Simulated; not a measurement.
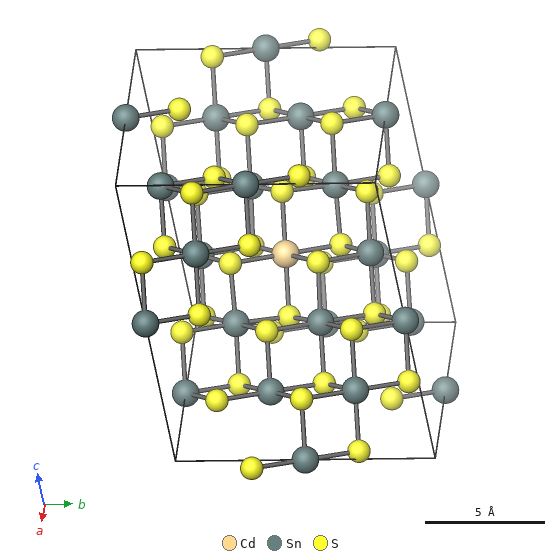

Ball-and-stick drawing of the structure, looking from a general direction. The parallelepiped is the supercell. The host is SnS2, in a cell of 48 sites, and the cell is neutral.

What imperfection does the supercell contain?

Answer. Cadmium on a tin site (a substitutional impurity). It is bonded to six S in an octahedral arrangement at about 2.7 Å.

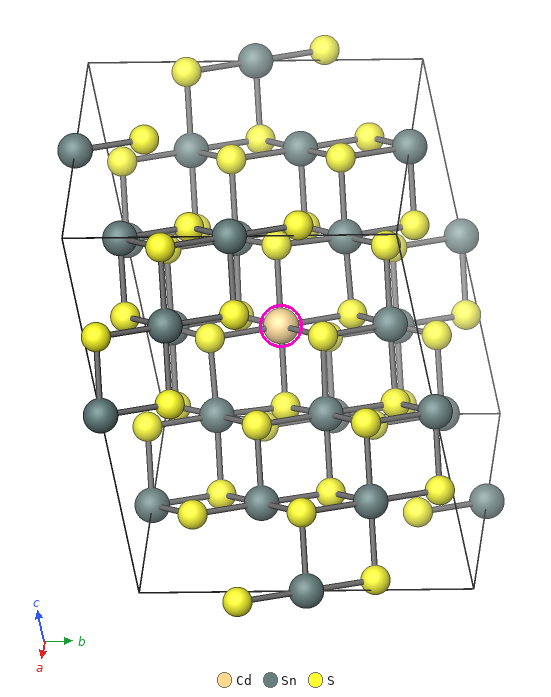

The same cell with a ring at the defect's site.

The atoms were relaxed in the host's cell with the program, DFT PBE, scalar-relativistic, plane waves, PAW.

Cost: the PBE relaxation behind this (48 atoms in its input) needed 4.5 min of wall time on 4 threads of Arm Neoverse V2, with a peak memory of 6.1 GiB. The machine was shared, so the time is rough. The program was a development build.
